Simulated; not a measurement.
# Band-structure calculation, with input and output: LiNbO$_{3}$

The run: band-structure calculation of LiNbO$_{3}$ (R-3c, 10 atoms in the cell). Method and program: DFT, r2SCAN+rVV10, plane waves, PAW, no spin polarisation.

The structure derives from a Materials Project entry. The geometry comes from this level: r2scan-rvv10.

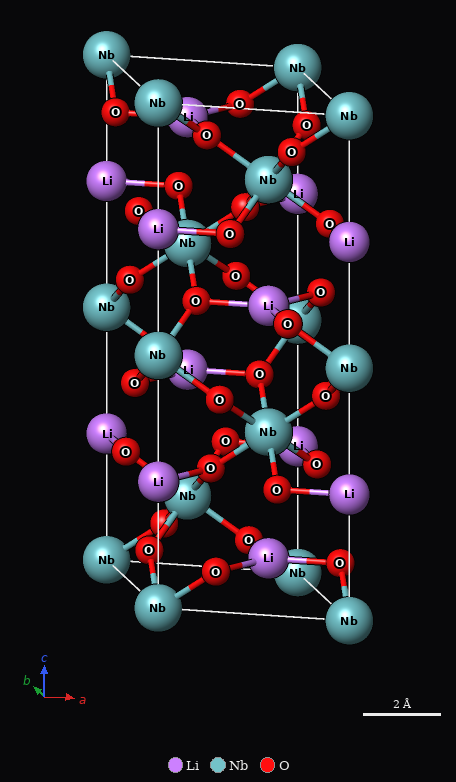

*The input geometry (ball-and-stick view of the cell 3 times as large as that of the calculation, set on its symmetry axes, seen slightly off an axis). An atom can appear more than once, as a periodic image.*

Near neighbours in the periodic cell (some may lie outside the picture): Li has 3 O at 1.95 Å; Nb has 6 O at 1.98 Å; O has 1 Li at 1.95 Å and 2 Nb at 1.98 Å.

### Results in brief

```csv
quantity,value
outcome,converged
space group (tolerance 0.01 Å),R-3c (167)
electrons treated,68
free energy,−12956.3026 eV
Fermi energy,8.661 eV
gap on the k-point mesh,3.01 eV
pressure,0.01 GPa
largest force (length of the vector),under 0.001 eV/Å
hardware,"4 threads of Arm Neoverse N1, 24 GiB of memory available, shared host"
wall time,20 s (CPU time 79 s)
peak memory,0.98 GiB
```

### Input file
```yaml
crystal:
  lattice:
    - [2.5857215875, 1.4928670546, 4.5504039287]
    - [-2.5857215875, 1.4928670546, 4.5504039287]
    - [0.0, -2.9857341092, 4.5504039287]
  atoms:
    - { symbol: Li, position: [0.25, 0.25, 0.25] }
    - { symbol: Li, position: [0.75, 0.75, 0.75] }
    - { symbol: Nb, position: [0.5, 0.5, 0.5] }
    - { symbol: Nb, position: [0.0, 0.0, 0.0] }
    - { symbol: O, position: [0.1268592149, 0.3731407851, 0.75] }
    - { symbol: O, position: [0.3731407851, 0.75, 0.1268592149] }
    - { symbol: O, position: [0.8731407851, 0.6268592149, 0.25] }
    - { symbol: O, position: [0.25, 0.8731407851, 0.6268592149] }
    - { symbol: O, position: [0.6268592149, 0.25, 0.8731407851] }
    - { symbol: O, position: [0.75, 0.1268592149, 0.3731407851] }
kpoints:
  mp_grid: { grid: [8, 8, 8] }
  band_path:
    path:
      - [0.0, 0.0, 0.0]
      - [0.5, 0.5, 0.5]
      - [0.7615785084, 0.2384214916, 0.5]
      - [0.5, -0.2384214916, 0.2384214916]
      - [0.5, 0.0, 0.0]
      - [0.3692107458, -0.3692107458, 0.0]
      - [0.6307892542, 0.0, 0.3692107458]
      - [0.5, 0.0, 0.5]
    npoints: 1
hamiltonian:
  xc: r2scan
  dispersion: rvv10
scf:
  occupations: { method: fermi_dirac, width: 0.03 }
  n_extra_bands: 6
output:
  forces: true
  stress: true
  eigenvalues: true
```

Launched with:
```bash
dft run input.yaml --threads 4 --pin off --max-ram 4608MiB --backend cpu --events-out ev --progress --plain --runs-dir out
```

### What the program printed
```
scf.n_extra_bands = 6 over 34 filled bands (N_el = 68.0): the run solves 40 bands
Engine: dft, aarch64-unknown-linux-gnu
Pseudopotentials: kind: paw
Pseudopotential: Li, paw, valence charge 3, recommended cutoff 500 eV (meta_gga), Li.paw
Pseudopotential: Nb, paw, valence charge 13, recommended cutoff 500 eV (meta_gga), Nb.paw
Pseudopotential: O, paw, valence charge 6, recommended cutoff 500 eV (meta_gga), O.paw
Functional definition: r2SCAN+rVV10
  parameter k0 = 0.174
  parameter k1 = 0.065
  parameter a1 = 4.9479
  exchange = r2scan_x(k0 = k0, k1 = k1, a1 = a1)
  correlation = r2scan_c + rvv10(11.95, 0.0093)
Crystal: 10 atoms, lattice volume = 105.391 Å³
Basis set: ecut = 500 eV, 2657 PW (Γ), exchange–correlation on 180×180×180 points (64 copies of the dense FFT grid, shifted against one another)
Bands: 40, of which v1, the nominal top of the filled ones, is band 34 counted from 1 (33 counted from 0)
Symmetry: 12 space group operations
Space group: R-3c (ITA 167), of the structure as read, at distance tolerance 4.7e-5 Å
k-points: 65 of 512
Non-local potential: Li, projectors of the file, l = 0: 3, l = 1: 2, l = 2: 1
Non-local potential: Nb, projectors of the file, l = 0: 3, l = 1: 2, l = 2: 2, l = 3: 1
Non-local potential: O, projectors of the file, l = 0: 2, l = 1: 2, l = 2: 1
PAW form: soft (Blöchl's): semilocal exchange-correlation on the pseudo side does not see the compensation charge
rVV10 density: all electrons in the spheres
PAW frozen core: Nb, regenerated for the run's functional (the file was generated under x = pbe(κ = 0.804, μ = 0.2195149727645171), c = pbe(β = 0.06672455060314922))
PAW frozen core: O, regenerated for the run's functional (the file was generated under x = pbe(κ = 0.804, μ = 0.2195149727645171), c = pbe(β = 0.06672455060314922))
PAW one-centre angular grid: Li, 302 points (default); XC on 327 of its mesh's 2665 points in the sphere
PAW one-centre angular grid: Nb, 590 points (default); XC on 160 Gauss nodes
PAW one-centre angular grid: O, 302 points (default); XC on 160 Gauss nodes
Initial density: superposition of atomic densities (neutral atoms: chi_scale 0, normalization atom), corrected by the library's trained network
Initial wavefunctions: pseudopotential atomic-orbital guess
Functional: x = r2scan, c = r2scan + rvv10(b = 11.95, C = 0.0093); τ floored in thin density (d = 2e-4 eV/Å³)
SCF iter   1: F=—  HF=-12956.266012 eV  |F-HF|=—  |Δ(HF+E_count)|=         —  Δρ=1.61e-2  dr2=4.01e-1  dr2_τ=5.56e-1  ethr=1.77e-3  ⟨swp⟩=6.4  Hψ=10291  notcnv=0
preconditioner: auto → Resta (q_TF=auto, 2.536 Å⁻¹)  ε∞=6.3  [insulator: Δε(μ)=3.419 eV  Ē_g=10.931 eV  σ=0.030 eV  W_gap=1.00  n_scr=26 (ndim 8)  ℏωp=25.1 eV  f_vac=0.008  D(μ)=0.00/eV (n_scr^D=0)  ε∞_Penn≈6.3]
SCF iter   2: F=—  HF=-12956.306638 eV  |F-HF|=—  |Δ(HF+E_count)|=   4.06e-2  Δρ=7.25e-3  dr2=2.34e-2  dr2_τ=2.03e-2  ethr=5.90e-4  ⟨swp⟩=2.6  Hψ=4711  notcnv=0  defer=104
SCF iter   3: F=—  HF=-12956.303158 eV  |F-HF|=—  |Δ(HF+E_count)|=   3.48e-3  Δρ=2.88e-3  dr2=6.04e-3  dr2_τ=5.37e-4  ethr=3.44e-5  ⟨swp⟩=2.0  Hψ=4342  notcnv=0  defer=104
SCF iter   4: F=—  HF=-12956.302316 eV  |F-HF|=—  |Δ(HF+E_count)|=   8.42e-4  Δρ=5.05e-4  dr2=1.43e-4  dr2_τ=2.54e-5  ethr=8.88e-6  ⟨swp⟩=2.0  Hψ=3984  notcnv=0  defer=104
SCF iter   5: F=—  HF=-12956.302395 eV  |F-HF|=—  |Δ(HF+E_count)|=   7.88e-5  Δρ=1.28e-4  dr2=2.04e-5  dr2_τ=3.75e-6  ethr=2.11e-7  ⟨swp⟩=2.0  Hψ=4294  notcnv=0  defer=104
SCF iter   6: F=—  HF=-12956.302584 eV  |F-HF|=—  |Δ(HF+E_count)|=   1.89e-4  Δρ=2.19e-5  dr2=5.16e-7  dr2_τ=1.17e-7  ethr=2.99e-8  ⟨swp⟩=2.3  Hψ=4064  notcnv=0  defer=104
SCF iter   7: F=-12956.302584 eV  HF=-12956.302584 eV  |F-HF|=1.27e-8  |Δ(HF+E_count)|=   1.50e-7  Δρ=5.57e-6  dr2=3.71e-8  dr2_τ=2.56e-9  ethr=1.47e-10  ⟨swp⟩=8.9  Hψ=10255  notcnv=0
SCF 1 converged in 7 iterations: F = -12956.302584 eV  dr2 = 3.71e-8
  greatest PAW one-centre occupation: 1.001 electrons in one spin orbital (limit 2), on the Nb atom at site 3 (counted from 0), in its partial waves of l = 0
NSCF: frozen V_eff on 8 k-points
SCF converged after 7 iterations
Free energy (F): -12956.302584 eV
Harris-Foulkes:  -12956.302584 eV  (|F-HF|=1.27e-8)
Internal energy: -12956.302584 eV  (E = F + TS)
E sigma→0 (E₀):  -12956.302584 eV
Fermi energy:    8.661010 eV
--- Per-component energies (eV) ---
  E_band       = -577.044637
  E_kinetic    = 1890.679754
  E_local      = -4243.287497  (includes V_loc(G=0)·N_el)
  E_nonlocal   = 442.838712
  E_hartree    = 1432.475947
  E_xc         = -799.428154
  E_vxc        = -1140.645472  (∫ρ·V_xc dr)
  E_paw        = -7179.664620  (= ΣΔE_a)
  E_vpaw       = -464.032662  (= ΣTr[D̂ρ^β])
  E_aug_tail   = 0.004452  (compensation charges beyond the density's cutoff)
  E_vtau       = 72.441062  (kinetic-family band-sum trace: ∫τ·v_τ [+ j·A + Jᵃ·Aᵃ] dr)
  E_ewald      = -4499.344672
  E_core_change = -0.576507  (= ΣΔE_core)
  E_smearing   = -0.000000  (= −TS)
  E_closure    = -0.000000  (closes the sum)
  Σ components = -12956.302584   (vs F -12956.302584, Δ=0.00e0)
--- Forces (eV/Å), atoms counted from 1 ---
  atom   1  Li    -0.00000000     0.00000000     0.00000000
  atom   2  Li     0.00000000     0.00000000     0.00000000
  atom   3  Nb     0.00000000     0.00000000    -0.00000000
  atom   4  Nb     0.00000000     0.00000000     0.00000000
  atom   5  O     -0.00033797     0.00000000     0.00000000
  atom   6  O      0.00016899     0.00029269     0.00000000
  atom   7  O      0.00033797     0.00000000     0.00000000
  atom   8  O     -0.00016899     0.00029269     0.00000000
  atom   9  O     -0.00016899    -0.00029269    -0.00000000
  atom  10  O      0.00016899    -0.00029269    -0.00000000
  max |Σ_I F_I| component: 1.71e-18 eV/Å
--- Stress (GPa, compression-positive) ---
        0.005678      -0.000000       0.000000
        0.000000       0.005678      -0.000000
       -0.000000      -0.000000       0.016515
  P = ⅓ Tr σ = 0.0093 GPa (0.093 kbar)
--- Band table (eV; the first three rows and the last of 65) ---
  k-point 0: bands = ["-48.9714", "-48.9537", "-36.6880", "-36.6859", "-24.4953", "-24.4953", "-24.4812", "-24.2950", "-24.2950", "-24.2561", "-10.9489", "-10.4552", "-10.4552", "-9.1241", "-9.1224", "-9.1224", "2.0687", "2.0687", "2.4843", "2.6315", "2.6315", "3.6992", "4.8394", "4.8394", "5.4633", "5.7276", "6.3564", "6.6642", "6.6642", "6.8510", "6.8510", "6.9370", "6.9370", "7.1000", "10.1974", "10.1974", "10.3473", "12.2983", "12.2983", "13.2970"]
  k-point 1: bands = ["-48.9707", "-48.9544", "-36.6879", "-36.6860", "-24.4885", "-24.4881", "-24.4730", "-24.3034", "-24.3030", "-24.2651", "-10.8855", "-10.4122", "-10.4100", "-9.1967", "-9.1807", "-9.1807", "2.1857", "2.2018", "2.5881", "2.6971", "2.7086", "3.6923", "4.7321", "4.8241", "5.3153", "5.6617", "6.2464", "6.4579", "6.5481", "6.7228", "6.8167", "6.8981", "6.9642", "7.0769", "10.3462", "10.3927", "10.5239", "12.3686", "12.3736", "13.1746"]
  k-point 2: bands = ["-48.9688", "-48.9563", "-36.6877", "-36.6862", "-24.4687", "-24.4674", "-24.4495", "-24.3269", "-24.3258", "-24.2903", "-10.7032", "-10.2893", "-10.2797", "-9.4041", "-9.3408", "-9.3381", "2.5122", "2.5548", "2.8557", "2.9113", "2.9735", "3.7101", "4.4524", "4.6543", "4.8964", "5.4787", "5.7653", "5.8908", "6.3765", "6.6879", "6.7343", "6.7988", "7.0287", "7.0629", "10.7383", "10.8225", "10.9548", "12.4374", "12.4447", "12.8454"]
  k-point 64: bands = ["-48.9625", "-48.9625", "-36.6870", "-36.6870", "-24.3974", "-24.3974", "-24.3974", "-24.3974", "-24.3731", "-24.3731", "-10.0933", "-10.0933", "-9.8289", "-9.8289", "-9.8289", "-9.8289", "3.3409", "3.3409", "3.3409", "3.3409", "3.8636", "3.8636", "4.2230", "4.2230", "4.2230", "4.2230", "4.7347", "4.7347", "6.5257", "6.5257", "6.8316", "6.8316", "6.8316", "6.8316", "11.8049", "11.8049", "12.0981", "12.0981", "12.0981", "12.0981"]
```

### File bands.tsv
```
# k_distance	band_0	band_1	band_2	band_3	band_4	band_5	band_6	band_7	band_8	band_9	band_10	band_11	band_12	band_13	band_14	band_15	band_16	band_17	band_18	band_19	band_20	band_21	band_22	band_23	band_24	band_25	band_26	band_27	band_28	band_29	band_30	band_31	band_32	band_33	band_34	band_35	band_36	band_37	band_38	band_39
# fermi_ev = 8.661010
# lock_threshold_ev = 1e-6
# [0, 0, 0] at k_distance = 0.000000
# [0.5, 0.5, 0.5] at k_distance = 0.690399
# [0.7615785084, 0.2384214916, 0.5] at k_distance = 1.326022
# [0.5, -0.2384214916, 0.2384214916] at k_distance = 1.876522
# [0.5, 0, 0] at k_distance = 2.455875
# [0.3692107458, -0.3692107458, 0] at k_distance = 2.965667
# [0.6307892542, 0, 0.3692107458] at k_distance = 3.450070
# [0.5, 0, 0.5] at k_distance = 3.767882
# levels_relative_to = fermi_ev
# free_energy_ev = -12956.302584
# largest_residual_norms_ev = 1.767e-4 1.911e-4 4.952e-4 5.283e-4 1.552e-4 1.657e-4 1.767e-4 1.751e-4 1.577e-4 1.610e-4 4.404e-4 5.143e-4 4.112e-4 6.775e-4 8.223e-4 8.841e-4 8.144e-4 8.017e-4 8.530e-4 8.586e-4 1.081e-3 1.251e-3 3.892e-4 8.379e-4 3.420e-4 6.663e-4 9.267e-4 4.420e-4 4.225e-4 4.784e-4 5.917e-4 4.693e-4 3.743e-4 3.418e-4 1.011e-3 1.348e-3 9.940e-4 1.176e-3 1.738e-3 1.940e-3
0.000000	-57.632393	-57.614732	-45.349020	-45.346915	-33.156351	-33.156351	-33.142208	-32.955988	-32.955988	-32.917137	-19.609872	-19.116178	-19.116178	-17.785132	-17.783371	-17.783371	-6.592333	-6.592333	-6.176716	-6.029537	-6.029537	-4.961770	-3.821567	-3.821567	-3.197696	-2.933447	-2.304561	-1.996852	-1.996852	-1.809990	-1.809990	-1.724027	-1.724027	-1.561005	1.536405	1.536405	1.686291	3.637258	3.637258	4.636006
0.690399	-57.623549	-57.623549	-45.347994	-45.347994	-33.058376	-33.058376	-33.058376	-33.058376	-33.034130	-33.034130	-18.754263	-18.754263	-18.489957	-18.489957	-18.489957	-18.489957	-5.320122	-5.320122	-5.320122	-5.320122	-4.797448	-4.797448	-4.437966	-4.437966	-4.437966	-4.437966	-3.926302	-3.926302	-2.135334	-2.135334	-1.829405	-1.829405	-1.829405	-1.829405	3.143887	3.143887	3.437087	3.437087	3.437087	3.437087
1.326022	-57.623514	-57.623514	-45.348015	-45.348015	-33.168121	-33.168121	-33.051394	-33.051394	-32.930121	-32.930121	-19.129861	-19.129861	-18.557758	-18.557758	-17.973454	-17.973454	-6.404655	-6.404655	-5.466873	-5.466873	-4.797365	-4.797365	-3.936068	-3.936068	-3.421286	-3.421286	-3.114604	-3.114604	-2.591052	-2.591052	-2.315128	-2.315128	-1.872704	-1.872704	2.425682	2.425682	3.138875	3.138875	4.055006	4.055006
1.876522	-57.623514	-57.623514	-45.348015	-45.348015	-33.168121	-33.168121	-33.051394	-33.051394	-32.930121	-32.930121	-19.129861	-19.129861	-18.557758	-18.557758	-17.973454	-17.973454	-6.404655	-6.404655	-5.466873	-5.466873	-4.797365	-4.797365	-3.936068	-3.936068	-3.421286	-3.421286	-3.114604	-3.114604	-2.591052	-2.591052	-2.315128	-2.315128	-1.872704	-1.872704	2.425682	2.425682	3.138875	3.138875	4.055006	4.055006
2.455875	-57.623526	-57.623526	-45.348006	-45.348006	-33.061610	-33.061610	-33.058869	-33.058869	-33.032156	-33.032156	-18.772335	-18.772335	-18.532320	-18.532320	-18.418130	-18.418130	-5.393088	-5.393088	-5.147233	-5.147233	-4.986869	-4.986869	-4.502978	-4.502978	-4.235751	-4.235751	-4.004344	-4.004344	-2.032990	-2.032990	-1.805823	-1.805823	-1.742612	-1.742612	3.109457	3.109457	3.156037	3.156037	3.354199	3.354199
2.965667	-57.624575	-57.622449	-45.348161	-45.347868	-33.170247	-33.135977	-33.122826	-32.983118	-32.958632	-32.928778	-19.098911	-19.093371	-18.843600	-18.183439	-18.114372	-17.989789	-6.404890	-6.172389	-5.806664	-5.465954	-4.943151	-4.522058	-3.956439	-3.817663	-3.704380	-3.545045	-3.027339	-2.964014	-2.661133	-2.528677	-2.467388	-2.092346	-1.933296	-1.702966	2.044271	2.644730	3.101780	3.229008	4.027140	4.070307
3.450070	-57.624575	-57.622449	-45.348161	-45.347868	-33.170247	-33.135977	-33.122826	-32.983118	-32.958632	-32.928778	-19.098911	-19.093371	-18.843600	-18.183439	-18.114372	-17.989789	-6.404890	-6.172389	-5.806664	-5.465954	-4.943151	-4.522058	-3.956439	-3.817663	-3.704380	-3.545045	-3.027339	-2.964014	-2.661133	-2.528677	-2.467388	-2.092346	-1.933296	-1.702966	2.044271	2.644730	3.101780	3.229008	4.027140	4.070307
3.767882	-57.626446	-57.620573	-45.348424	-45.347603	-33.173966	-33.167333	-33.157797	-32.947649	-32.926444	-32.921863	-19.318074	-19.049426	-19.016428	-18.037214	-17.926867	-17.902376	-6.628059	-6.424962	-6.141674	-5.934268	-4.430822	-4.042698	-3.762595	-3.710158	-3.455569	-3.391850	-3.033792	-2.954623	-2.795579	-2.610109	-2.482387	-1.962996	-1.822006	-1.803773	1.483889	2.533781	2.912094	3.326721	4.030778	4.334918
```

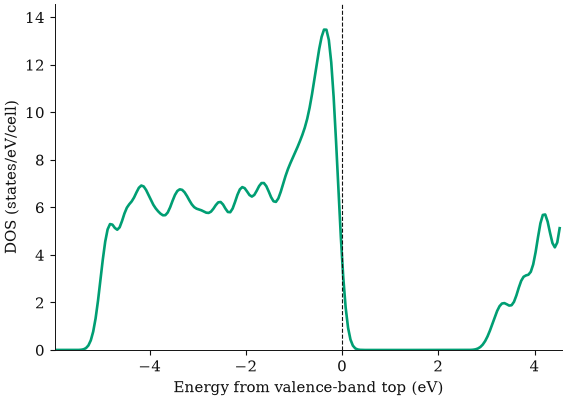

*Density of states (the curve is built from the levels of the k mesh with Gaussians 0.3 eV wide, which also blur the band edges), with energies from the valence-band top.*

There is a gap of 3.01 eV on the k-point mesh. Small ripples come from the finite k-point mesh.
